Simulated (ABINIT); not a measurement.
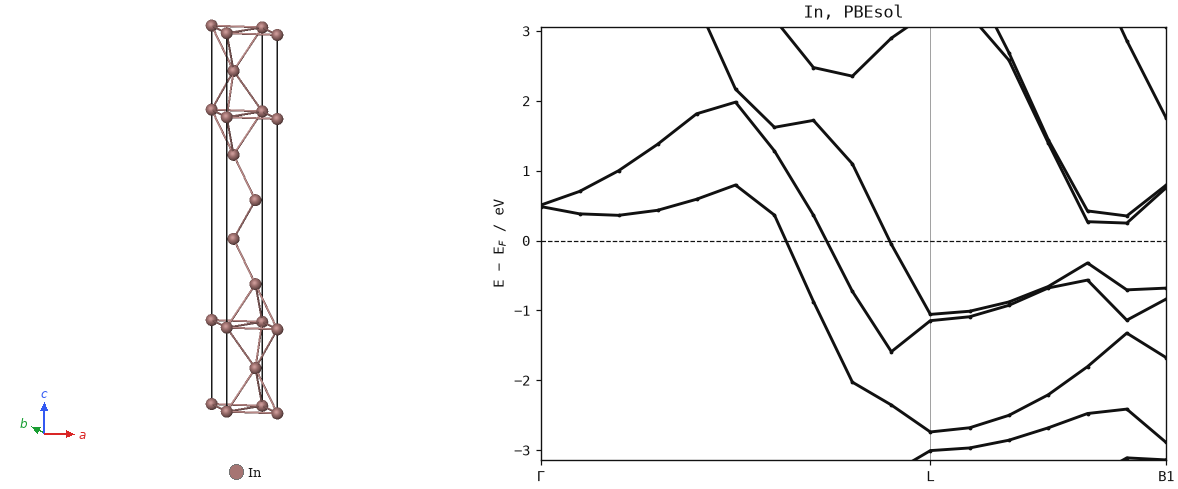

Band structure, beside the structure. Energies are counted from the Fermi level.

System: In, space group R-3m, 3 atoms in the primitive cell; a = 3.339 Å, c = 24.622 Å (hexagonal axes).

ABINIT 10.8.3 (patched build); PBEsol, JTH PAW PBE v2.0, no spin polarisation, no spin-orbit coupling, 9×9×9 k mesh, 599 eV cutoff, Fermi-Dirac smearing of 0.05 eV.

Question: Is there a gap at the Fermi level?

Answer: A metal: bands cross the Fermi level along this path.

The PAW data sets were made with another functional. Spin-orbit coupling is left out, which matters for In. The k mesh is thin for a metal, so its Fermi level is uncertain. This isn't the form of In at room conditions, which is tetragonal. Bands are joined in order of energy, so crossings between the computed points show as kinks or gaps. In reduced coordinates of the cell that was run, L is (0.5, 0, 0) and B1 is (0.5, 0.176, −0.176).

Timing: the PBEsol band structure behind this (3 atoms in its input) took 12 min of wall time on one thread of Arm Neoverse V2. Command: `abinit run.abi > log 2>&1`. The host was shared with other jobs.
